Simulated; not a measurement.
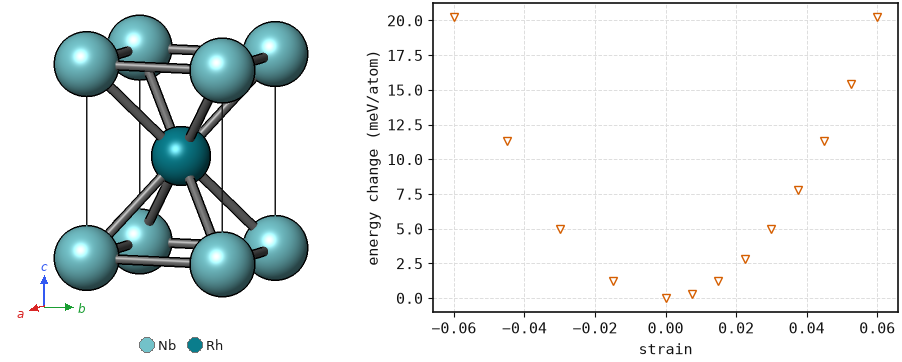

The plot gives the computed energy change against strain for NbRh, space group P4/mmm (No. 123). The cell is drawn beside the plot.

The given structure:
```yaml
crystal:
  lattice:
    - [2.84200, 0.00000, 0.00000]
    - [0.00000, 2.84200, 0.00000]
    - [0.00000, 0.00000, 3.80900]
  atoms:
    - { symbol: Nb, position: [0.00000, 0.00000, 0.00000] }
    - { symbol: Rh, position: [0.50000, 0.50000, 0.50000] }
```

How it was computed, with an electronic-structure code: homogeneous strain of a crystal along one Voigt pattern with engineering shear, fractional coordinates fixed, by plane-wave density functional theory with PAW datasets, free energies less that of the undisturbed cell, pressure positive in compression; scalar-relativistic. Level: r2SCAN, no spin polarisation.

- wave cutoff: 500 eV
- k mesh: 16×16×12
- occupations: Gaussian
- smearing width: 0.15 eV
- k shift: (0, 0, 0) (mesh steps)
- start: as given
- strain pattern: (0, 0, 0, 0, 1, 0) (xx yy zz yz xz xy with engineering shear)

The points at strain −0.045, −0.015, 0.03 and 0.06 follow from computed ones by symmetry.

From this curve and the settings, what does the calculation give for the tensile stress summed over the strain pattern and pressure at the same points?

The tensile stress summed over the strain pattern rises from −7.0 GPa at strain −0.0600 to 7.0 GPa at 0.0600, and changes sign near 0.000. The pressure goes from 4.919 GPa at strain −0.0600 to 4.919 GPa at 0.0600, not monotonically, with a low of 3.980 GPa at 0.0000.

| strain | tensile stress summed over the strain pattern (GPa) | pressure (GPa) |
| --- | --- | --- |
| −0.0600 | −7.0 | 4.919 |
| −0.0450 | −5.2 | 4.508 |
| −0.0300 | −3.4 | 4.214 |
| −0.0150 | −1.7 | 4.038 |
| 0.0000 | 0.0 | 3.980 |
| 0.0075 | 0.8 | 3.994 |
| 0.0150 | 1.7 | 4.038 |
| 0.0225 | 2.5 | 4.111 |
| 0.0300 | 3.4 | 4.214 |
| 0.0375 | 4.3 | 4.346 |
| 0.0450 | 5.2 | 4.508 |
| 0.0525 | 6.1 | 4.699 |
| 0.0600 | 7.0 | 4.919 |

Limits of the calculation: reference crystal is not relaxed.

Cost: 9 of the runs behind this (r2SCAN single point; inputs of 2 atoms) needed 33 to 69 s of wall time each (median 67 s), on one thread of Arm Neoverse V1. Launch command: `dft run input.yaml --threads 1 --pin off --max-ram 2560MiB --backend cpu --events-out ev --progress --plain --runs-dir out`. The hosts were shared with other jobs. The program was a development build.
